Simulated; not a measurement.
```xyz
4
Lattice="3.8541 0.0000 0.0002 -1.9271 3.3381 -0.0002 0.0006 -0.0003 6.3587" Properties=species:S:1:pos:R:3 pbc="T T T"
Si   -0.0006    2.2259    0.3991
Si    1.9266    1.1123    3.5786
Si   -0.0004    2.2251    2.7801
Si    1.9271    1.1129    5.9596
```

Space group P6₃/mmc; a structure from a database of computed crystals, not necessarily the ambient phase; changed on purpose from its base cell (all atoms moved at random, sigma 0.05 A a component, cell strained at random, sigma 0.01; relaxed back).

These are results of DFT PBE, scalar-relativistic, plane waves, PAW, not measurements.

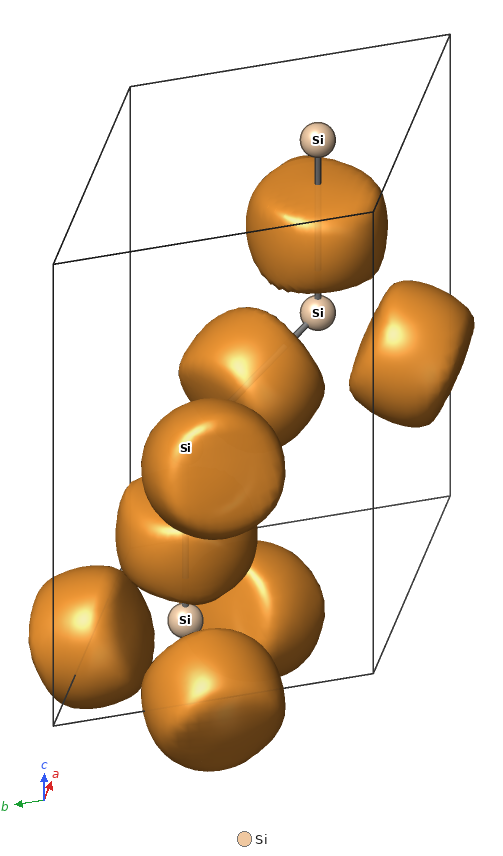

Si. Isosurface of the electron localisation function at 0.7 (orange), seen at an oblique angle. Core shells and regions of very low density are left out. Sticks mark near contacts.

In a PAW calculation such maps are meaningful between the atoms, not at the nuclei.

### Where are the electrons localised?

The surface consists of eight regions between bonded Si–Si atoms (shared pairs), counted in one cell of 4 atoms. Regions shared between cells count once. Along the contacts the grid gives the following. Si–Si (2.36 Å): the ELF peaks at about 0.95 between the atoms, as expected for a covalent bond.

### Does the calculation give a band gap?

It is gapped, with a Kohn–Sham gap of 0.44 eV at the computed k-points, an upper bound to the gap of this method.

Cost: the PBE cell relaxation behind this (4 atoms in its input) took 18 s of wall time on 2 threads of AMD EPYC 7R43 (Zen 3), with a peak memory of 0.47 GiB. Launch command: `dft run input.yaml --threads 2 --pin off --max-ram 5120MiB --backend cpu --events-out ev --progress --plain --runs-dir out`. The host was shared with other jobs. The program was a development build.
